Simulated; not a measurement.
Ta4C3

The calculation's input:

```
crystal:
  lattice:
    - [1.5516367285, 0.8958378829, 10.1645109918]
    - [-1.5516367285, 0.8958378829, 10.1645109918]
    - [0.0, -1.7916757658, 10.1645109918]
  atoms:
    - { symbol: Ta, position: [0.4257283287, 0.3593434255, 0.3350448645] }
    - { symbol: Ta, position: [0.5926904831, 0.6329746456, 0.6477196725] }
    - { symbol: Ta, position: [0.2423221041, 0.2008550837, 0.1856771008] }
    - { symbol: Ta, position: [0.7404855725, 0.8088430786, 0.8338636624] }
    - { symbol: C, position: [0.4963491682, 0.5042666704, 0.5071646773] }
    - { symbol: C, position: [1.0077818064, 0.9928647251, 0.9874046944] }
    - { symbol: C, position: [0.0884030761, 0.0835050045, 0.0817121858] }
basis:
  ecutwfc: 420
kpoints:
  mp_grid: { grid: [12, 12, 12] }
hamiltonian:
  xc: pbesol
scf:
  occupations: { method: gaussian, width: 0.15 }
output:
  forces: true
  stress: true
  eigenvalues: true
  write_density: true
  write_potential: true
  elf: true
  volumetric_format: npy
```

Launched as:

```sh
dft run input.yaml --threads 2 --pin off --max-ram 5120MiB --backend cpu --events-out ev --progress --plain --runs-dir out
```

Below, planes, directions and counts refer to the conventional cell (a = 3.10 Å, b = 3.10 Å, c = 10.32 Å, α = 81.35°, β = 81.35°, γ = 60.00°).

Space group P1; a cell that goes back to a database of computed crystals (as listed there, or changed since), not necessarily the ambient phase; not relaxed (largest force 1.8 eV/Å); computed pressure about 3 GPa in this cell.

The calculation used DFT PBEsol, scalar-relativistic, plane waves, PAW.

### What will maps of the valence pseudo-density and electron localisation function show?

Ta–C (2.15 Å): the density is about 0.68 e/Å³ at the midpoint; the ELF peaks at about 0.80 in the valence shell of C, 0.7 Å from its nucleus, and is about 0.25 at the midpoint.
Ta–C (2.26 Å): ρ at the midpoint is about 0.54 e/Å³; the ELF peaks at about 0.75 in the valence shell of C, 0.7 Å from its nucleus, and is about 0.25 at the midpoint.
The ELF has a maximum of about 0.75 in the space between the atoms, on no atom or two-centre bond.

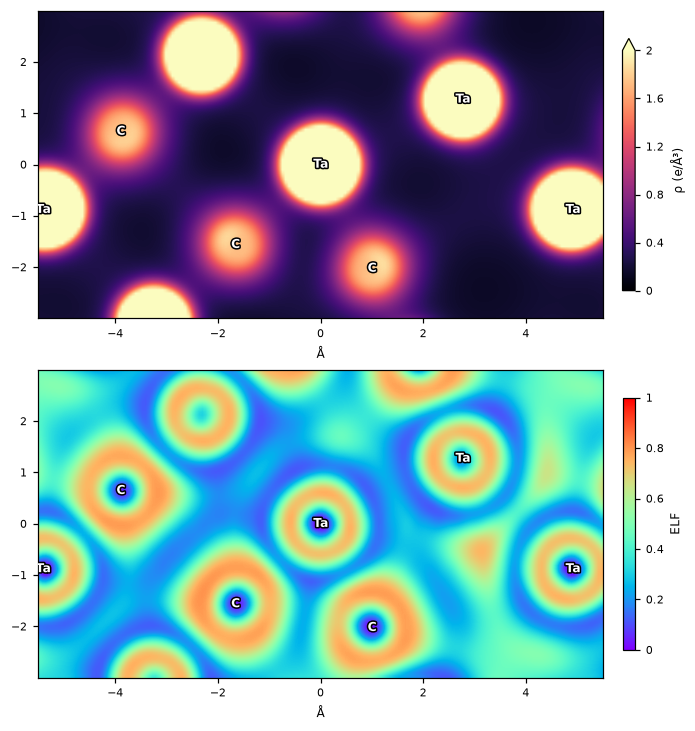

Computed valence pseudo-density and electron localisation function on the (11̄0) plane of the conventional cell, in this order. Atoms just off the plane (Ta, 0.3 Å away) can leave unmarked features too.

The PBEsol single point behind this (7 atoms in its input) needed 85 s of wall time on 2 threads of Intel Xeon 6975P-C (Granite Rapids), with a peak memory of 2 GiB. The host was shared, and the program was a development build.
